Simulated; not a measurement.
**Geometry relaxation, with input and output: CuSi32 (part 1 of 3)**

- system: CuSi32 (defect cell, 33 atoms in the cell)
- method: DFT PBE, scalar-relativistic, plane waves, PAW, spin-polarised

The structure derives from a Materials Project entry. It belongs to a series of runs on one base structure; here: Cu interstitial, charge +0, atoms relaxed. Figures and captions count atoms from 1; the log counts them from 0 in places.

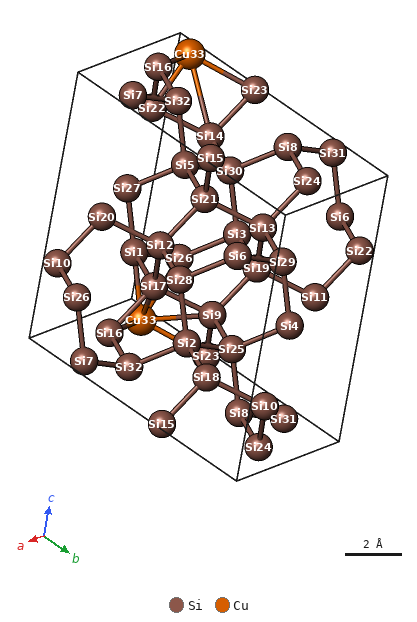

**Figure 1.** The input geometry (ball-and-stick view of the cell of the calculation, seen slightly off an axis; atoms are numbered from 1 in the order of the input).

**The input**
```yaml
crystal:
  lattice:
    - [-5.7769209609, 3.3353068718, 6.3650226989]
    - [5.7769209609, -3.3353068718, 6.3650226989]
    - [3.8512806405, 6.6706137437, -6.3650226989]
  atoms:
    - { symbol: Si, position: [0.2397988032, 0.0731321366, 0.25] }
    - { symbol: Si, position: [0.7397988032, 0.5731321366, 0.25] }
    - { symbol: Si, position: [0.1147988032, 0.4481321366, 0.5] }
    - { symbol: Si, position: [0.6147988032, 0.9481321366, 0.5] }
    - { symbol: Si, position: [0.4897988032, 0.3231321366, 0.75] }
    - { symbol: Si, position: [0.9897988032, 0.8231321366, 0.75] }
    - { symbol: Si, position: [0.8647988032, 0.1981321366, 0.0] }
    - { symbol: Si, position: [0.3647988032, 0.6981321366, 1.0] }
    - { symbol: Si, position: [0.3231321366, 0.4897988032, 0.25] }
    - { symbol: Si, position: [0.8231321366, 0.9897988032, 0.25] }
    - { symbol: Si, position: [0.1981321366, 0.8647988032, 0.5] }
    - { symbol: Si, position: [0.6981321366, 0.3647988032, 0.5] }
    - { symbol: Si, position: [0.5731321366, 0.7397988032, 0.75] }
    - { symbol: Si, position: [0.0731321366, 0.2397988032, 0.75] }
    - { symbol: Si, position: [0.9481321366, 0.6147988032, 1.0] }
    - { symbol: Si, position: [0.4481321366, 0.1147988032, 0.0] }
    - { symbol: Si, position: [0.4268678634, 0.2602011968, 0.25] }
    - { symbol: Si, position: [0.9268678634, 0.7602011968, 0.25] }
    - { symbol: Si, position: [0.3018678634, 0.6352011968, 0.5] }
    - { symbol: Si, position: [0.8018678634, 0.1352011968, 0.5] }
    - { symbol: Si, position: [0.6768678634, 0.5102011968, 0.75] }
    - { symbol: Si, position: [0.1768678634, 0.0102011968, 0.75] }
    - { symbol: Si, position: [0.0518678634, 0.3852011968, 0.0] }
    - { symbol: Si, position: [0.5518678634, 0.8852011968, 1.0] }
    - { symbol: Si, position: [0.5102011968, 0.6768678634, 0.25] }
    - { symbol: Si, position: [0.0102011968, 0.1768678634, 0.25] }
    - { symbol: Si, position: [0.3852011968, 0.0518678634, 0.5] }
    - { symbol: Si, position: [0.8852011968, 0.5518678634, 0.5] }
    - { symbol: Si, position: [0.7602011968, 0.9268678634, 0.75] }
    - { symbol: Si, position: [0.2602011968, 0.4268678634, 0.75] }
    - { symbol: Si, position: [0.1352011968, 0.8018678634, 1.0] }
    - { symbol: Si, position: [0.6352011968, 0.3018678634, 0.0] }
    - { symbol: Cu, position: [0.1325447693, 0.111042999, -0.0009621798], spin: 1.0 }
basis:
  ecutwfc: 420
  xc_grid: 2
kpoints:
  mp_grid: { grid: [2, 2, 2], shift: [0.5, 0.5, 0.5] }
hamiltonian:
  xc: pbe
scf:
  occupations: { method: gaussian, width: 0.02 }
output:
  forces: true
  stress: false
  eigenvalues: true
  populations: true
  write_density: true
  write_potential: true
  elf: true
  volumetric_format: npy
magnetization:
  spin_polarized: true
relax:
  adjacent_minimum: "off"
  f_tol: 0.02
  max_steps: 60
```

Machine: 4 threads of AMD EPYC (Zen 5), 16 GiB of memory available, shared host.

Launch command:
```bash
dft run input.yaml --threads 4 --pin off --max-ram 8192MiB --backend cpu --events-out ev --progress --plain --runs-dir out
```

**The program's output**
```
Engine: dft, x86_64-unknown-linux-gnu
Pseudopotentials: kind: paw
Pseudopotential: Si, paw, valence charge 4, recommended cutoff 420 eV (normal), Si.paw
Pseudopotential: Cu, paw, valence charge 19, recommended cutoff 420 eV (normal), Cu.paw
Functional definition: PBE
  parameter kappa = 0.804
  parameter beta = 0.06672455060314922
  exchange = pbe_x(kappa = kappa, mu = beta*pi^2/3)
  correlation = pbe_c(beta = beta)
Crystal: 33 atoms, lattice volume = 654.080 Å³
Basis set: ecut = 420 eV, 12787 PW (Γ), exchange–correlation on 128×128×144 points (8 copies of the dense FFT grid, shifted against one another)
Bands: 107, of which v1, the nominal top of the filled ones, is band 74 counted from 1 (73 counted from 0)
Symmetry: 1 space group operations
Space group: P1 (ITA 1), of the structure as read, at distance tolerance 8.7e-5 Å
Magnetic group: BNS 1.1 (UNI 1), of the structure as read, at distance tolerance 8.7e-5 Å
k-points: 4 of 8 (time reversal used)
Non-local potential: Si, projectors of the file, l = 0: 2, l = 1: 2, l = 2: 2
Non-local potential: Cu, projectors of the file, l = 0: 3, l = 1: 2, l = 2: 3, l = 3: 1
PAW form: soft (Blöchl's): semilocal exchange-correlation on the pseudo side does not see the compensation charge
PAW one-centre angular grid: Si, 110 points (default); XC on 64 Gauss nodes
PAW one-centre angular grid: Cu, 590 points (default); XC on 64 Gauss nodes
Initial density: superposition of atomic densities (chi_scale 0.1, normalization cell)
Starting moments: Σ|m| = 1 μB on 1 of 33 sites
Initial wavefunctions: pseudopotential atomic-orbital guess
Functional: x = pbe(κ = 0.804, μ = 0.2195149727645171), c = pbe(β = 0.06672455060314922)
SCF iter   1: F=—  HF=-26973.667300 eV  |F-HF|=—  |Δ(HF+E_count)|=         —  Δρ=5.11e-2 (↑5.11e-2 ↓3.78e-2)  dr2=4.60e1  dr2_m=3.60e-1  M=0.486 μB ∫|m|=0.895 μB  β_m=0.30  ethr=3.10e-3  ⟨swp⟩=6.2  Hψ=3887  notcnv=0  defer=47
preconditioner: auto → Resta (q_TF=auto, 2.127 Å⁻¹)  ε∞=6.0  [insulator: Δε(μ)=0.103 eV  Ē_g=7.645 eV  σ=0.020 eV  W_gap=0.51  n_scr=112 (ndim 8)  ℏωp=17.1 eV  f_vac=0.000  D(μ)=15.25/eV (n_scr^D=92)  ε∞_Penn≈6.0]
spin=Collinear: Resta preconditioning applied to the charge; magnetization (m = ρ↑ − ρ↓) channel mixes plain (no charge-response kernel on spin).
SCF iter   2: F=—  HF=-26973.291352 eV  |F-HF|=—  |Δ(HF+E_count)|=   3.76e-1  Δρ=4.24e-2 (↑1.87e-2 ↓4.24e-2)  dr2=1.61e1  dr2_m=1.49e0  M=0.381 μB ∫|m|=0.383 μB  β_m=0.30  ethr=3.10e-3  ⟨swp⟩=3.1  Hψ=2127  notcnv=0  defer=204
SCF iter   3: F=—  HF=-26970.031083 eV  |F-HF|=—  |Δ(HF+E_count)|=    3.26e0  Δρ=1.89e-2 (↑1.54e-2 ↓1.89e-2)  dr2=4.75e0  dr2_m=6.66e-1  M=0.060 μB ∫|m|=0.138 μB  β_m=0.30  ethr=3.10e-3  ⟨swp⟩=3.0  Hψ=1713  notcnv=0  defer=200
SCF iter   4: F=—  HF=-26970.231399 eV  |F-HF|=—  |Δ(HF+E_count)|=   2.00e-1  Δρ=2.86e-2 (↑2.86e-2 ↓1.64e-2)  dr2=1.00e1  dr2_m=2.32e-1  M=0.003 μB ∫|m|=0.254 μB  β_m=0.30  ethr=3.10e-3  ⟨swp⟩=3.0  Hψ=1699  notcnv=0  defer=206
SCF iter   5: F=—  HF=-26969.110772 eV  |F-HF|=—  |Δ(HF+E_count)|=    1.12e0  Δρ=1.16e-2 (↑1.99e-3 ↓1.16e-2)  dr2=5.91e-1  dr2_m=2.49e-1  M=0.004 μB ∫|m|=0.076 μB  β_m=0.30  ethr=3.10e-3  ⟨swp⟩=2.4  Hψ=1604  notcnv=0  defer=206
SCF iter   6: F=—  HF=-26969.065836 eV  |F-HF|=—  |Δ(HF+E_count)|=   4.49e-2  Δρ=4.97e-3 (↑4.97e-3 ↓4.16e-3)  dr2=1.63e-2  dr2_m=1.22e-1  M=0.001 μB ∫|m|=0.073 μB  β_m=0.30  ethr=4.02e-4  ⟨swp⟩=2.0  Hψ=1208  notcnv=0  defer=206
SCF iter   7: F=—  HF=-26969.086752 eV  |F-HF|=—  |Δ(HF+E_count)|=   2.09e-2  Δρ=3.98e-3 (↑3.98e-3 ↓2.74e-3)  dr2=9.20e-3  dr2_m=6.75e-2  M=0.000 μB ∫|m|=0.057 μB  β_m=0.30  ethr=1.11e-5  ⟨swp⟩=2.0  Hψ=1427  notcnv=0  defer=206
SCF iter   8: F=—  HF=-26969.092475 eV  |F-HF|=—  |Δ(HF+E_count)|=   5.72e-3  Δρ=3.07e-3 (↑3.07e-3 ↓1.93e-3)  dr2=6.68e-3  dr2_m=3.74e-2  M=0.000 μB ∫|m|=0.045 μB  β_m=0.30  ethr=6.26e-6  ⟨swp⟩=2.0  Hψ=835  notcnv=0  defer=206
SCF iter   9: F=—  HF=-26969.094344 eV  |F-HF|=—  |Δ(HF+E_count)|=   1.87e-3  Δρ=1.91e-3 (↑1.83e-3 ↓1.91e-3)  dr2=1.09e-4  dr2_m=2.09e-2  M=0.000 μB ∫|m|=0.035 μB  β_m=0.30  ethr=4.55e-6  ⟨swp⟩=2.0  Hψ=997  notcnv=0  defer=206
Mixer restart at iter 9: flushing history
spin-set hold released at iteration 9 (site moments contracting): the magnetisation degrees of freedom join the quasi-Newton model from the next iteration; the mixer history was flushed
SCF iter  10: F=—  HF=-26969.095529 eV  |F-HF|=—  |Δ(HF+E_count)|=   1.18e-3  Δρ=1.40e-3 (↑1.40e-3 ↓1.38e-3)  dr2=4.11e-5  dr2_m=1.16e-2  M=0.000 μB ∫|m|=0.027 μB  β_m=0.65  ethr=7.44e-8  ⟨swp⟩=2.0  Hψ=1153  notcnv=0  defer=206
SCF iter  11: F=—  HF=-26969.097696 eV  |F-HF|=—  |Δ(HF+E_count)|=   2.17e-3  Δρ=4.59e-4 (↑4.08e-4 ↓4.59e-4)  dr2=3.36e-3  dr2_m=5.27e-6  M=-0.000 μB ∫|m|=0.004 μB  β_m=0.44  ethr=2.80e-8  ⟨swp⟩=3.0  Hψ=1456  notcnv=0  defer=206
SCF iter  12: F=—  HF=-26969.097025 eV  |F-HF|=—  |Δ(HF+E_count)|=   6.71e-4  Δρ=3.25e-5 (↑2.51e-5 ↓3.25e-5)  dr2=9.41e-6  dr2_m=2.56e-6  M=-0.000 μB ∫|m|=0.004 μB  β_m=0.67  ethr=2.80e-8  ⟨swp⟩=3.0  Hψ=1532  notcnv=0  defer=206
SCF iter  13: F=—  HF=-26969.097029 eV  |F-HF|=—  |Δ(HF+E_count)|=   4.07e-6  Δρ=1.67e-5 (↑1.05e-5 ↓1.67e-5)  dr2=1.88e-6  dr2_m=6.05e-7  M=-0.000 μB ∫|m|=0.002 μB  β_m=0.83  ethr=6.40e-9  ⟨swp⟩=20.9  Hψ=7970  notcnv=0
SCF iter  14: F=—  HF=-26969.097031 eV  |F-HF|=—  |Δ(HF+E_count)|=   2.28e-6  Δρ=9.95e-6 (↑9.95e-6 ↓6.89e-6)  dr2=1.23e-6  dr2_m=3.60e-8  M=-0.000 μB ∫|m|=0.001 μB  β_m=0.91  ethr=1.28e-9  ⟨swp⟩=10.0  Hψ=5768  notcnv=0
SCF iter  15: F=-26969.097031 eV  HF=-26969.097031 eV  |F-HF|=6.04e-8  |Δ(HF+E_count)|=   2.50e-8  Δρ=2.03e-6 (↑2.03e-6 ↓1.16e-6)  dr2=7.20e-8  dr2_m=2.86e-9  M=-0.000 μB ∫|m|=0.000 μB  ethr=8.35e-10  ⟨swp⟩=8.6  Hψ=4823  notcnv=0
WARN: the starting moments were not kept: the SCF closed with an absolute magnetisation of 1.4e-4 μB, where they sum to 1 μB in size (1 site). That is at most 0.1 of that sum. Measured as dr2_m measures the in/out step, that magnetisation stands 1.0e-9 eV from none, at or under the dr2_threshold of 1.0e-5 eV: it is no larger than a step whose dr2_m would equal this threshold. The system may hold no moment; this SCF shows only that its start led to no more than that. To try another start: raise the starting moments (crystal.atoms[].spin, magnetization.per_species, magnetization.initial_magnetization, or on a non-collinear deck that types none of these the spinor_matrix: blocks that start its atoms; where the total moment is fixed, keep their sum and leave initial_magnetization as it is; typed ones take the place of any that the run laid by itself, positive ones on a crystal's lanthanoids without a Hubbard term where scf.initial_density.shell_occupations: [] is typed) or, if the notice of its spin-set hold's release reads "site moments contracting" or "site moments show no strong build", lengthen the hold (scf.mixing.spin_hold: { on: { confirm: 4 } }). Each may lead to a state that holds a moment. A second SCF, from the converged charge density, with the starting moments and any scf.initial_density.shell_occupations laid on it anew, would have followed, and was not run: the deck does not ask for one (magnetization.retry_lost_moments is false, the default). To let it run, set magnetization.retry_lost_moments: true and run the deck again, where that key's refused combinations let it; where memory then withholds it, that run's warning says so.
SCF 1 converged in 15 iterations: F = -26969.097031 eV  dr2 = 7.20e-8
  greatest PAW one-centre occupation: 1.000 electrons in one spin orbital (limit 2), on the Cu atom at site 32 (counted from 0), in its partial waves of l = 0
relax step   1: F+E_penalty+E_count = -26969.09703103 eV  Δ(F+E_penalty+E_count) = +0.000e0 eV  max|allowed force component| = 2.986e-1 eV/Å  Δτ_max = 0.0000 Å  (15 SCF iters, dr2 threshold 1.00e-5 eV, accepted)
Initial density: handed on by an earlier stage of this run
Starting moments: Σ|m| = 1 μB on 1 of 33 sites; this step starts from the density that it was given
Initial wavefunctions: those handed on with the density
iter 1 solved again at ethr=7.73e-6 eV; its pass at ethr=3.10e-3 eV (dr2=1.14e-2 eV) is discarded
SCF iter   1: F=—  HF=-26969.145374 eV  |F-HF|=—  |Δ(HF+E_count)|=         —  Δρ=8.28e-4 (↑8.28e-4 ↓7.74e-4)  dr2=1.27e-2  dr2_m=7.61e-4  M=0.000 μB ∫|m|=0.001 μB  β_m=0.30  ethr=7.73e-6  ⟨swp⟩=3.2  Hψ=2578  notcnv=0  defer=206
preconditioner: auto → Resta (q_TF=auto, 2.127 Å⁻¹)  ε∞=6.0  [insulator: Δε(μ)=0.135 eV  Ē_g=7.672 eV  σ=0.020 eV  W_gap=1.00  n_scr=112 (ndim 8)  ℏωp=17.1 eV  f_vac=0.000  D(μ)=0.00/eV (n_scr^D=0)  ε∞_Penn≈6.0]
spin=Collinear: Resta preconditioning applied to the charge; magnetization (m = ρ↑ − ρ↓) channel mixes plain (no charge-response kernel on spin).
SCF iter   2: F=—  HF=-26969.144275 eV  |F-HF|=—  |Δ(HF+E_count)|=   1.10e-3  Δρ=5.47e-4 (↑5.47e-4 ↓5.04e-4)  dr2=5.14e-3  dr2_m=3.73e-4  M=0.000 μB ∫|m|=0.001 μB  β_m=0.46  ethr=7.73e-6  ⟨swp⟩=2.0  Hψ=882  notcnv=0  defer=206
SCF iter   3: F=—  HF=-26969.144648 eV  |F-HF|=—  |Δ(HF+E_count)|=   3.73e-4  Δρ=5.21e-4 (↑5.21e-4 ↓5.17e-4)  dr2=4.67e-3  dr2_m=5.97e-5  M=0.000 μB ∫|m|=0.001 μB  β_m=0.46  ethr=3.50e-6  ⟨swp⟩=2.0  Hψ=1296  notcnv=0  defer=206
SCF iter   4: F=—  HF=-26969.143903 eV  |F-HF|=—  |Δ(HF+E_count)|=   7.45e-4  Δρ=7.07e-5 (↑7.07e-5 ↓6.96e-5)  dr2=1.29e-4  dr2_m=1.23e-6  M=0.000 μB ∫|m|=0.000 μB  β_m=0.65  ethr=3.18e-6  ⟨swp⟩=2.0  Hψ=1218  notcnv=0  defer=206
SCF iter   5: F=—  HF=-26969.143913 eV  |F-HF|=—  |Δ(HF+E_count)|=   1.05e-5  Δρ=3.97e-5 (↑3.97e-5 ↓3.91e-5)  dr2=3.11e-5  dr2_m=3.22e-7  M=0.000 μB ∫|m|=0.000 μB  β_m=0.80  ethr=8.78e-8  ⟨swp⟩=2.0  Hψ=899  notcnv=0  defer=206
SCF iter   6: F=-26969.143910 eV  HF=-26969.143911 eV  |F-HF|=5.48e-7  |Δ(HF+E_count)|=   2.21e-6  Δρ=7.82e-6 (↑7.82e-6 ↓7.78e-6)  dr2=1.19e-6  dr2_m=6.37e-10  M=0.000 μB ∫|m|=0.000 μB  ethr=3.79e-9  ⟨swp⟩=17.8  Hψ=7399  notcnv=0
the starting moments were not kept: the SCF closed with an absolute magnetisation of 1.4e-5 μB, where they sum to 1 μB in size (1 site). That is at most 0.1 of that sum. Measured as dr2_m measures the in/out step, that magnetisation stands 3.4e-12 eV from none, at or under the dr2_threshold of 5.6e-6 eV: it is no larger than a step whose dr2_m would equal this threshold.
SCF 2 converged in 6 iterations: F = -26969.143910 eV  dr2 = 1.19e-6
[... from here on the iterations of each SCF are left out, up to the last one ...]
relax step   2: F+E_penalty+E_count = -26969.14391038 eV  Δ(F+E_penalty+E_count) = -4.688e-2 eV  max|allowed force component| = 1.743e-1 eV/Å  Δτ_max = 0.0320 Å  (6 SCF iters, dr2 threshold 5.57e-6 eV, accepted)
preconditioner: auto → Resta (q_TF=auto, 2.127 Å⁻¹)  ε∞=6.0  [insulator: Δε(μ)=0.138 eV  Ē_g=7.666 eV  σ=0.020 eV  W_gap=1.00  n_scr=112 (ndim 8)  ℏωp=17.1 eV  f_vac=0.000  D(μ)=0.00/eV (n_scr^D=0)  ε∞_Penn≈6.0]
spin=Collinear: Resta preconditioning applied to the charge; magnetization (m = ρ↑ − ρ↓) channel mixes plain (no charge-response kernel on spin).
the starting moments were not kept: the SCF closed with an absolute magnetisation of 3.3e-5 μB, where they sum to 1 μB in size (1 site). That is at most 0.1 of that sum. Measured as dr2_m measures the in/out step, that magnetisation stands 2.5e-11 eV from none, at or under the dr2_threshold of 1.9e-6 eV: it is no larger than a step whose dr2_m would equal this threshold.
SCF 3 converged in 7 iterations: F = -26969.150398 eV  dr2 = 5.37e-8
```
